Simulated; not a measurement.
**Run report: BN, band-structure calculation**

- system: BN (P6₃/mmc, 4 atoms in the cell)
- method: DFT PBE, scalar-relativistic, plane waves, PAW, no spin polarisation

The structure derives from an entry of the Crystallography Open Database.

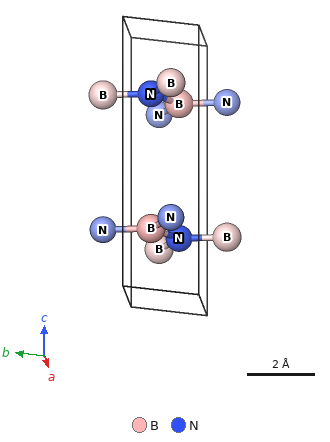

*The structure (ball-and-stick view of the cell of the calculation, seen at an oblique angle; neighbours outside the cell are drawn fainter). An atom can appear more than once, as a periodic image.*

Near neighbours in the periodic cell (some may lie outside the picture): B has 3 N at 1.45 Å; N has 3 B at 1.45 Å.

## Input
```yaml
crystal:
  lattice:
    - [2.5121791775, 0.0, 0.0]
    - [-1.2560895888, 2.1756109865, 0.0]
    - [0.0, 0.0, 8.3870107525]
  atoms:
    - { symbol: B, position: [0.3333333333, 0.6666666667, 0.25] }
    - { symbol: B, position: [0.6666666667, 0.3333333333, 0.75] }
    - { symbol: "N", position: [0.3333333333, 0.6666666667, 0.75] }
    - { symbol: "N", position: [0.6666666667, 0.3333333333, 0.25] }
basis:
  ecutwfc: 420
  ecutrho_ratio: 4
kpoints:
  mp_grid: { grid: [16, 16, 4] }
  band_path:
    path:
      - [[0.0, 0.0, 0.0], [0.5, 0.0, 0.0], [0.33333333, 0.33333333, 0.0], [0.0, 0.0, 0.0], [0.0, 0.0, 0.5], [0.5, 0.0, 0.5], [0.33333333, 0.33333333, 0.5], [0.0, 0.0, 0.5]]
      - [[0.5, 0.0, 0.5], [0.5, 0.0, 0.0]]
      - [[0.33333333, 0.33333333, 0.5], [0.33333333, 0.33333333, 0.0]]
    npoints: 14
hamiltonian:
  xc: pbe
scf:
  occupations: { method: gaussian, width: 0.05 }
  n_extra_bands: 11
output:
  forces: true
  stress: true
  eigenvalues: true
  populations: true
  dos: { projected: true, de: 0.02, nscf_kmesh: { grid: [24, 24, 6] } }
  bader: true
  write_density: true
  write_potential: true
  elf: true
  volumetric_format: npy
```

Launched with:
```bash
dft run input.yaml --threads 4 --pin off --max-ram 7168MiB --backend cpu --events-out ev --progress --plain --runs-dir out
```

## Log
```
scf.n_extra_bands = 11 over 8 filled bands (N_el = 16.0): the run solves 19 bands
Engine: dft, aarch64-unknown-linux-gnu
Pseudopotentials: kind: paw
Pseudopotential: B, paw, valence charge 3, recommended cutoff 420 eV (normal), B.paw
Pseudopotential: N, paw, valence charge 5, recommended cutoff 420 eV (normal), N.paw
Functional definition: PBE
  parameter kappa = 0.804
  parameter beta = 0.06672455060314922
  exchange = pbe_x(kappa = kappa, mu = beta*pi^2/3)
  correlation = pbe_c(beta = beta)
Crystal: 4 atoms, lattice volume = 45.839 Å³
Basis set: ecut = 420 eV, 887 PW (Γ), exchange–correlation on 36×36×120 points (8 copies of the dense FFT grid, shifted against one another)
Bands: 19, of which v1, the nominal top of the filled ones, is band 8 counted from 1 (7 counted from 0)
Symmetry: 24 space group operations
Space group: P63/mmc (ITA 194), of the structure as read, at distance tolerance 3.6e-5 Å
k-points: 90 of 1024
Non-local potential: B, projectors of the file, l = 0: 2, l = 1: 2, l = 2: 1
Non-local potential: N, projectors of the file, l = 0: 2, l = 1: 2, l = 2: 1
PAW form: soft (Blöchl's): semilocal exchange-correlation on the pseudo side does not see the compensation charge
PAW one-centre angular grid: B, 110 points (default); XC on 64 Gauss nodes
PAW one-centre angular grid: N, 110 points (default); XC on 64 Gauss nodes
Initial density: superposition of atomic densities (neutral atoms: chi_scale 0, normalization atom), corrected by the library's trained network
Initial wavefunctions: pseudopotential atomic-orbital guess
Functional: x = pbe(κ = 0.804, μ = 0.2195149727645171), c = pbe(β = 0.06672455060314922)
SCF iter   1: F=—  HF=-1084.859498 eV  |F-HF|=—  |Δ(HF+E_count)|=         —  Δρ=3.92e-3  dr2=2.44e-3  ethr=1.77e-3  ⟨swp⟩=6.7  Hψ=8732  notcnv=0  defer=130
preconditioner: auto → none  [insulator: Δε(μ)=4.383 eV  Ē_g=19.624 eV  σ=0.050 eV  W_gap=1.00  n_scr=6 (ndim 8)  ℏωp=21.9 eV  f_vac=0.237  D(μ)=0.00/eV (n_scr^D=0)  ε∞_Penn≈2.2]
SCF iter   2: F=—  HF=-1084.860589 eV  |F-HF|=—  |Δ(HF+E_count)|=   1.09e-3  Δρ=1.64e-3  dr2=3.69e-4  ethr=1.53e-5  ⟨swp⟩=2.9  Hψ=3391  notcnv=0  defer=259
SCF iter   3: F=—  HF=-1084.860952 eV  |F-HF|=—  |Δ(HF+E_count)|=   3.63e-4  Δρ=7.84e-4  dr2=6.56e-5  ethr=2.31e-6  ⟨swp⟩=2.2  Hψ=1938  notcnv=0  defer=259
SCF iter   4: F=—  HF=-1084.861110 eV  |F-HF|=—  |Δ(HF+E_count)|=   1.58e-4  Δρ=6.92e-5  dr2=7.91e-7  ethr=4.10e-7  ⟨swp⟩=2.6  Hψ=2011  notcnv=0  defer=259
iter 5 did not close the SCF: its close was put off for the readings that it lacked (scf_convergence_deferred on its scf_iter line)
SCF iter   5: F=-1084.861113 eV  HF=-1084.861113 eV  |F-HF|=4.96e-8  |Δ(HF+E_count)|=   3.17e-6  Δρ=7.37e-6  dr2=1.36e-8  ethr=4.94e-9  ⟨swp⟩=2.1  Hψ=1969  notcnv=0  defer=259
SCF iter   6: F=-1084.861113 eV  HF=-1084.861113 eV  |F-HF|=1.54e-10  |Δ(HF+E_count)|=   5.54e-8  Δρ=1.02e-6  dr2=4.27e-10  ethr=8.48e-11  ⟨swp⟩=10.2  Hψ=10438  notcnv=0
SCF 1 converged in 6 iterations: F = -1084.861113 eV  dr2 = 4.27e-10
  greatest PAW one-centre occupation: 0.796 electrons in one spin orbital (limit 2), on the N atom at site 3 (counted from 0), in its partial waves of l = 0
```

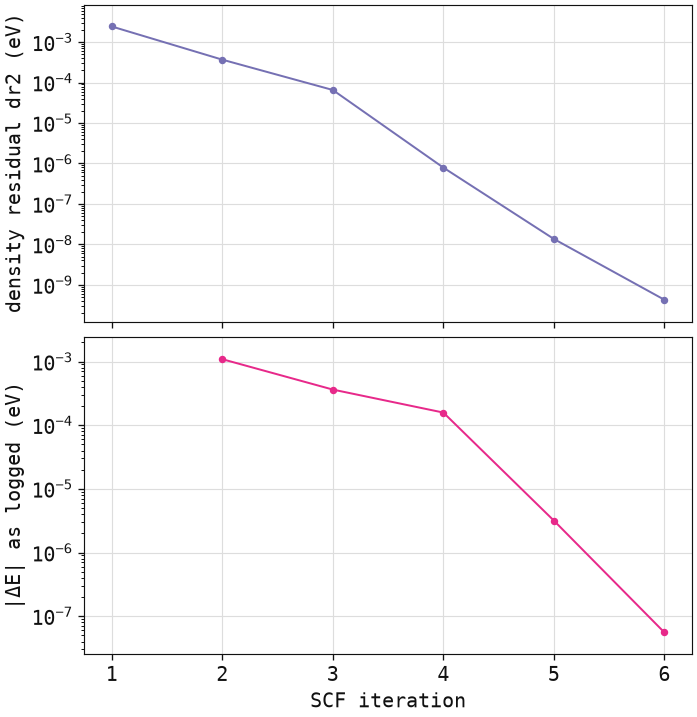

*Convergence of the self-consistent field: density residual dr2 and size of the energy change against the SCF iteration.*

The residual falls at every step.

```
NSCF: frozen V_eff on 129 k-points
NSCF: frozen V_eff on 244 k-points
SCF converged after 6 iterations
Free energy (F): -1084.861113 eV
Harris-Foulkes:  -1084.861113 eV  (|F-HF|=1.54e-10)
Internal energy: -1084.861113 eV  (E = F + TS)
E sigma→0 (E₀):  -1084.861113 eV
Fermi energy:    4.691789 eV
--- Per-component energies (eV) ---
  E_band       = -73.550353
  E_kinetic    = 365.511448
  E_local      = -964.104073  (includes V_loc(G=0)·N_el)
  E_nonlocal   = 115.411567
  E_hartree    = 341.699988
  E_xc         = -184.007018
  E_vxc        = -228.223715  (∫ρ·V_xc dr)
  E_paw        = -413.512074  (= ΣΔE_a)
  E_vpaw       = -45.546396  (= ΣTr[D̂ρ^β])
  E_aug_tail   = 0.000196  (compensation charges beyond the density's cutoff)
  E_ewald      = -345.861148
  E_smearing   = -0.000000  (= −TS)
  E_closure    = -0.000000  (closes the sum)
  Σ components = -1084.861113   (vs F -1084.861113, Δ=0.00e0)
--- Forces (eV/Å), atoms counted from 1 ---
  atom   1  B      0.00000000     0.00000000     0.00000000
  atom   2  B      0.00000000    -0.00000000     0.00000000
  atom   3  N      0.00000000     0.00000000     0.00000000
  atom   4  N     -0.00000000    -0.00000000     0.00000000
  max |Σ_I F_I| component: 1.67e-16 eV/Å
--- Stress (GPa, compression-positive) ---
       -0.007744      -0.000000       0.000000
       -0.000000      -0.007744       0.000000
        0.000000       0.000000       0.032603
  P = ⅓ Tr σ = 0.0057 GPa (0.057 kbar)
--- Band table (eV; the first three rows and the last of 90) ---
  k-point 0: bands = ["-15.1140", "-15.0754", "-2.9674", "-2.3844", "1.1648", "1.1648", "1.1662", "1.1662", "6.9010", "10.2277", "12.5172", "14.0452", "14.0452", "14.0593", "14.0593", "14.8382", "16.0697", "16.6462", "18.8043"]
  k-point 1: bands = ["-15.1085", "-15.0811", "-2.8894", "-2.4782", "1.1647", "1.1647", "1.1657", "1.1657", "7.2424", "9.4138", "13.2047", "14.0471", "14.0471", "14.0572", "14.0572", "14.6515", "16.1488", "16.5381", "19.3046"]
  k-point 2: bands = ["-15.0949", "-15.0949", "-2.6914", "-2.6914", "1.1650", "1.1650", "1.1650", "1.1650", "8.1698", "8.1698", "14.0522", "14.0522", "14.0522", "14.0522", "14.1009", "14.1009", "16.3314", "16.3314", "20.6289"]
  k-point 89: bands = ["-11.5086", "-11.5086", "-5.4021", "-5.4021", "-4.4833", "-4.4833", "2.4426", "2.4426", "7.2256", "7.2256", "14.6804", "14.6804", "15.7834", "15.7834", "18.2204", "18.2204", "18.7361", "18.7361", "20.5854"]
--- Löwdin populations: 4 sites ---
  site symbol       q [e]
     0      B      2.5875
     1      B      2.5875
     2      N      5.3460
     3      N      5.3460
  spilling = 0.008310 (of n_electrons = 16.000000)
--- Bader charges: 4 sites ---
  site symbol  charge [e]  shift [e]
     0      B      2.2154     0.0005
     1      B      2.2154     0.0005
     2      N     -2.2154     0.0005
     3      N     -2.2154     0.0005
  estimated error of the sums over rays = 3.0e-4 e
```

## File bader_charges.tsv
```
# site	symbol	x_ang	y_ang	z_ang	partial_charge_e	electrons	volume_ang3	relative_density_drop	shared_charge_e	partial_wave_shift_e
# quadrature_error_electrons = 3.0e-4
0	B	0.0000	1.4504	2.0968	2.21541	2.78459	2.57	-	2.21541	0.00048
1	B	1.2561	0.7252	6.2903	2.21541	2.78459	2.57	-	2.21541	0.00048
2	N	0.0000	1.4504	6.2903	-2.21541	9.21541	19.54	-	-2.21541	0.00048
3	N	1.2561	0.7252	2.0968	-2.21541	9.21541	19.54	-	-2.21541	0.00048
```

## File populations.tsv
```
# site	symbol	l	j	q
# orbitals = lowdin
# n_electrons = 16.000000
# spilling = 0.008310
0	B	0_2S	-	0.626724
0	B	1_2P	-	1.960750
1	B	0_2S	-	0.626724
1	B	1_2P	-	1.960750
2	N	0_2S	-	1.158737
2	N	1_2P	-	4.187305
3	N	0_2S	-	1.158737
3	N	1_2P	-	4.187305
```

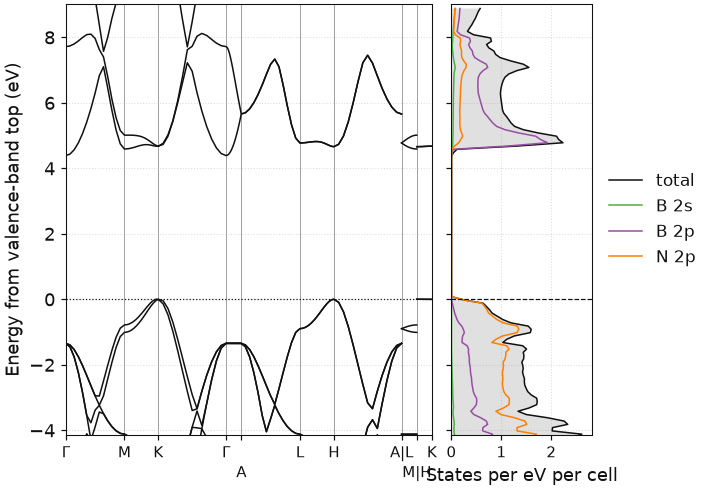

*Band structure along Γ–M–K–Γ–A–L–H–A|L–M|H–K and density of states (projected on Löwdin-orthogonalised atomic shells), with energies from the valence-band top.*

There is a gap of 4.39 eV on this path, indirect, from H to Γ.

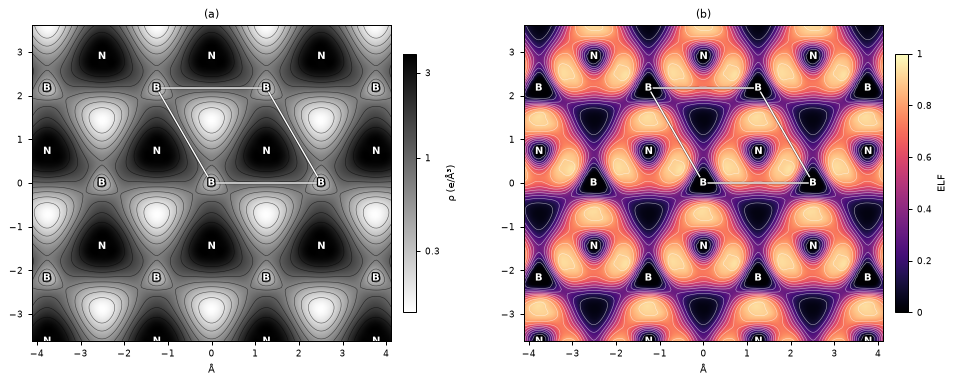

*(a) valence pseudo-density; (b) electron localisation function on the (001) plane of the conventional cell.*

Away from the nuclei the density in this plane falls to 0.14 e/Å³ at its lowest. The fields are those of the smooth PAW valence density.

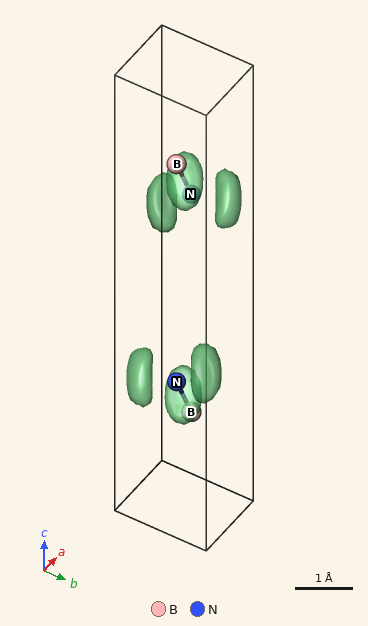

*Isosurface of the electron localisation function at 0.85 (green), seen at an oblique angle. Only the valence region is drawn (cores and ρ < 0.01 e/Å³ removed). Sticks mark near contacts. The outline is the cell set on symmetry axes.*

Values along some short contacts: B–N (1.45 Å): the ELF peaks at about 0.95 between the atoms (a polar covalent bond).

## Key numbers

```json
{"quantity": "outcome", "value": "converged"}
{"quantity": "space group (tolerance 0.01 Å)", "value": "P6₃/mmc (194)"}
{"quantity": "electrons treated", "value": "16"}
{"quantity": "free energy", "value": "−1084.8611 eV"}
{"quantity": "Fermi energy", "value": "4.692 eV"}
{"quantity": "gap on the k-point mesh", "value": "4.42 eV"}
{"quantity": "gap on the band path", "value": "4.39 eV"}
{"quantity": "pressure", "value": "0.01 GPa"}
{"quantity": "largest force (length of the vector)", "value": "under 0.001 eV/Å"}
{"quantity": "hardware", "value": "4 threads of Arm Neoverse V2, 24 GiB of memory available, shared host"}
{"quantity": "wall time", "value": "12 s (CPU time 46 s)"}
{"quantity": "peak memory", "value": "0.37 GiB"}
```
